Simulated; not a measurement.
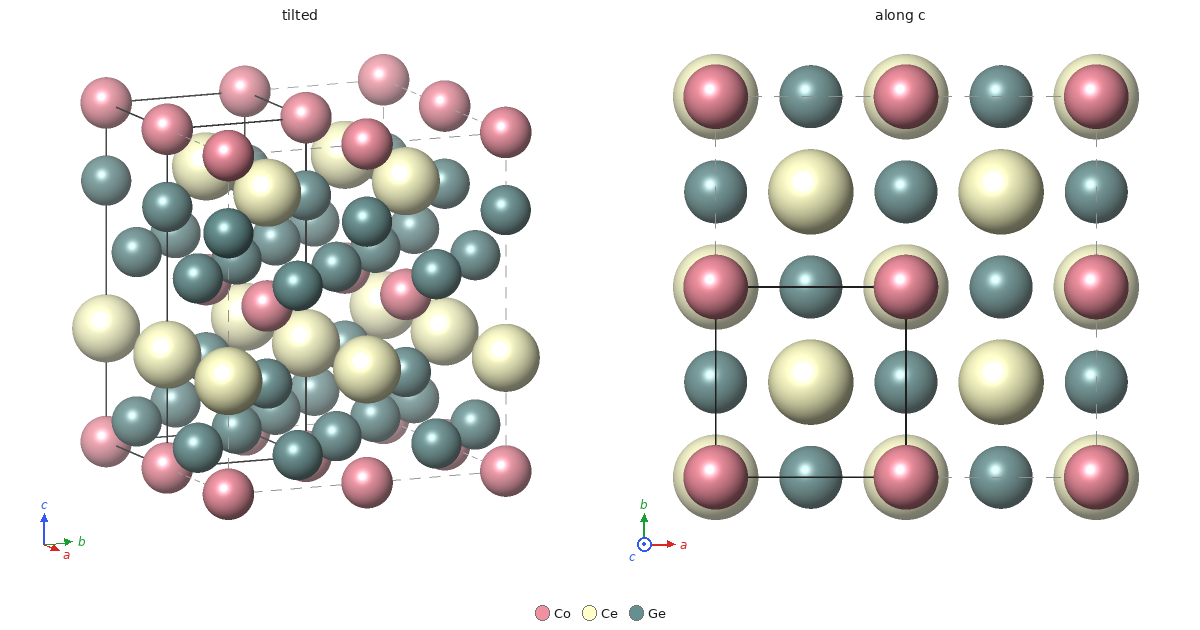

A spheres-only rendering, viewed slightly off an axis and along the c axis. The solid frame is a single conventional unit cell within a 2×2×1 block. Cell: a = 4.286 Å, b = 4.286 Å, c = 9.754 Å, α = 90.00°, β = 90.00°, γ = 90.00°.

Describe the crystal.

This is CeCoGe3. The symmetry is that of I4mm (No. 107), on a body-centred tetragonal lattice. There are 10 atoms in the cell: 2 Ce, 2 Co, 6 Ge. The neighbours of Co are five Ce and five Ge (about 3.3 to 3.4 Å to Ce, 2.2 to 2.3 Å to Ge). Each Ce atom is coordinated by twelve Ge and five Co (about 3.1 to 3.4 Å to Ge, 3.3 to 3.4 Å to Co). Ge takes two kinds of site: 2a with four Ce, four Ge and one Co (about 3.1 Å to Ce, 2.7 Å to Ge, 2.2 Å to Co); 4b with four Ce, two Co and two Ge in a distorted cubic arrangement (about 3.1 to 3.4 Å to Ce, 2.3 Å to Co, 2.7 Å to Ge).

Where the cell comes from: a structure as deposited in the Crystallography Open Database, scaled to 97.7 % of the listed volume. No relaxation was applied. It was run through an electronic-structure code as a DFT input.

At this level of theory the cell isn't at rest (force components up to 0.7 eV/Å), so its distances can differ from those at equilibrium, the more so the softer the solid.

Cost: the run behind this (5 atoms in its input) needed 2.7 min (wall time) on one thread (processor not recorded). The program was a development build.
